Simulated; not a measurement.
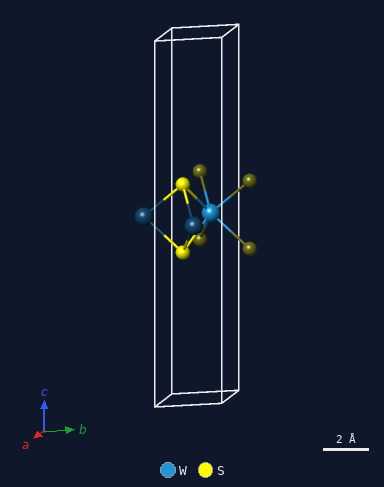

Drawn in the ball-and-stick manner and seen slightly off an axis. The simulation cell is outlined; an atom on or near a face, edge or corner is repeated at each equivalent position. The bonded neighbours beyond the faces are included, in fainter colours.

WS2, space group P-6m2 (No. 187), a = 3.160 Å, b = 3.160 Å, c = 16.939 Å, α = 90.00°, β = 90.00°, γ = 120.00°. Origin of the cell: a structure listed in the Materials Project. Earlier steps of the study may have refined or changed the cell and positions. It went into a calculation with the program.

This one geometry was computed with an electronic-structure code (DFT, plane waves, PAW) at four levels of theory: r2SCAN, PBE+D3(BJ) with spin-orbit coupling, LDA and PBE+D3(BJ).

### Which level gives the highest pressure at this volume, and what does that say about its equilibrium volume?

Highest: r2SCAN (0.1 GPa), PBE+D3(BJ) with spin-orbit coupling (0.0 GPa) and PBE+D3(BJ) (0.0 GPa), which points to the largest equilibrium volume. Lowest, with the smallest volume: LDA (-1.9 GPa). Levels within 0.5 GPa of each other can't be told apart.

### How does the band gap change with the level of theory?

PBE+D3(BJ) with spin-orbit coupling: a gap of 1.64 eV, indirect; LDA: a gap of 1.90 eV, direct; PBE+D3(BJ): a gap of 1.92 eV, direct; r2SCAN: a gap of 2.05 eV, direct.

### Collect the results in a table.

| level | cutoff (eV) | k-mesh of the run's cell | gap (eV) | pressure (GPa) |
| --- | --- | --- | --- | --- |
| r2SCAN | 500 | 12×12×2 | 2.05 | 0.1 |
| PBE+D3(BJ) with spin-orbit coupling | 420 | 12×12×2 | 1.64 | 0.0 |
| LDA | 420 | 12×12×2 | 1.90 | -1.9 |
| PBE+D3(BJ) | 420 | 12×12×2 | 1.92 | 0.0 |

Gaps are taken on the k-mesh, the band path or extra points of each run.

Wall-clock times with 3 atoms in the input: PBE+D3(BJ) single point, 49 s; LDA single point, 53 s; r2SCAN single point, 82 s; PBE+D3(BJ) single point with spin-orbit coupling, 95 s. They ran on one thread of AMD EPYC 9R14 (Zen 4) or Arm Neoverse V2. Launch command: `dft run input.yaml --threads 1 --pin off --max-ram 2560MiB --backend cpu --events-out ev --progress --plain --runs-dir out`. This isn't a like-for-like benchmark. The hosts were shared, so the times are rough. The program was a development build.
